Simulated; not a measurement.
System: EuZn₂As₂, space group P-3m1 (No. 164).

Structure:
```
CELL_PARAMETERS angstrom
4.24744 0.00000 0.00000
-2.12372 3.67839 0.00000
0.00000 0.00000 7.19716
ATOMIC_POSITIONS crystal
As 0.66667 0.33333 0.73254
As 0.33333 0.66667 0.26746
Eu 0.00000 0.00000 0.00000
Zn 0.66667 0.33333 0.36863
Zn 0.33333 0.66667 0.63137
```

Computed with an electronic-structure code: plane-wave density functional theory, PAW datasets, Gaussian smearing 0.05 eV: magnetic starts at the geometry given; energies counted from the first row's state on a like mesh; signs (u up, d down) over the magnetic atoms in order. Level: PBE+U, collinear spin. Hubbard U_eff: Eu 6 eV.

```json
{"setting": "PAW set", "value": "soft_2"}
{"setting": "wave cutoff", "value": "420 eV"}
{"setting": "k mesh of first row", "value": "8×8×4"}
```

Key: 1 = ferromagnetic (signs u); 2 = no spin polarisation; 3 = small parallel starting moments (signs u).

Predict the energy relative to the first start of each magnetic start.

Among these starts the lowest are no. 1 and no. 3, which are equal within what the calculation resolves; no. 2 is 1725 meV/atom higher.

| magnetic start | energy relative to the first start (meV/atom) | largest moment (μB) | pressure (GPa) |
| --- | --- | --- | --- |
| no. 1 | 0 | 6.898 | 0.00 |
| no. 2 | 1725 | 0.000 | −2.48 |
| no. 3 | 0 | 6.898 | 0.00 |

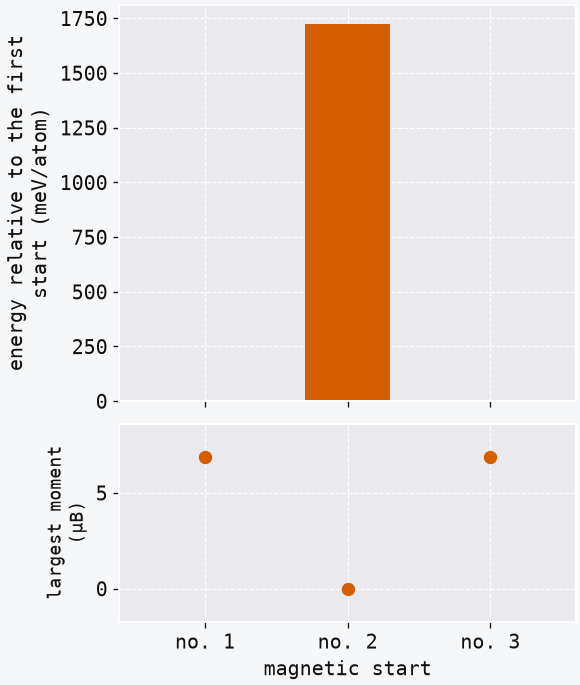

Wall time of the runs with 5 atoms in the input, where recorded: PBE+U single point (2 runs), 8.7 to 11 s each; PBE+U fixed-volume relaxation, 21 s. They ran on 4 threads of Arm Neoverse V2. The times give a sense of scale, and aren't a controlled comparison. The hosts were shared, so the times are rough. The program was a development build.
